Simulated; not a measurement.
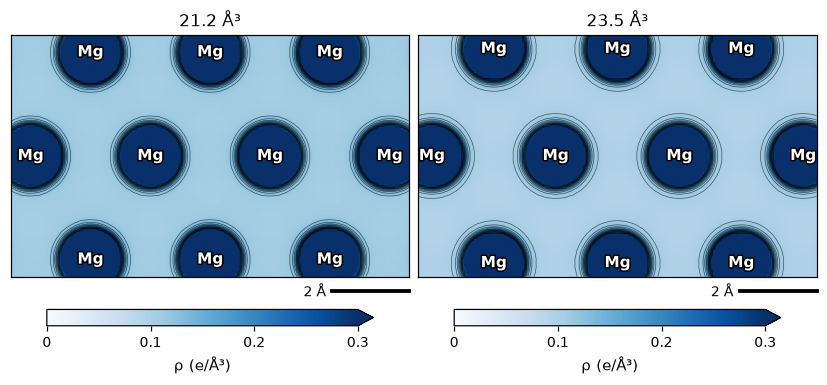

Mg. The valence pseudo-density of cells scaled evenly to different volumes (given per atom above each panel), on the (111) plane of each (indices in the axes of the cell below), at one length scale and on one colour scale.

A structure from a database of computed crystals, not necessarily the ambient phase.

All numbers below come from an electronic-structure code, Kohn-Sham DFT of a periodic cell, HSE06, SPMS NC.

The density is the valence pseudo-density of a pseudopotential calculation; it isn't the true density close to the nuclei.

The largest cell:

```
Mg
1.0
     0.00000    2.27379    2.27379
     2.27379    0.00000    2.27379
     2.27379    2.27379    0.00000
Mg
1
Direct
  0.00000 0.00000 0.00000
```

| volume (Å³/atom) | Mg–Mg contact in the plane (Å) | ρ at its midpoint (e/Å³) | pressure (GPa) | 
| --- | --- | --- | --- |
| 21.25 | 3.109 | 0.107 | 3.8 | 
| 22.61 | 3.174 | ? | ? | 
| 23.51 | 3.216 | 0.097 | −0.5 | 

Q: What values belong in the row with question marks?

A: Over the known rows ln ρ falls by 0.92 per Å of Mg–Mg distance (the line through the two), which gives 0.101 e/Å³ at 3.174 Å; the calculation gives 0.099 e/Å³. For the pressure, a straight line in volume between the neighbouring rows gives 1.2 GPa; the calculation gives 1.0.

Cost: 3 timed runs behind this (HSE06 single point) needed 15 s of wall time each, on one thread of Intel Xeon 6975P-C (Granite Rapids). Launch command: `dft run input.yaml --threads 1 --pin off --max-ram 2560MiB --backend cpu --events-out ev --progress --plain --runs-dir out`. The hosts were shared, so the times are rough. The program was a development build.
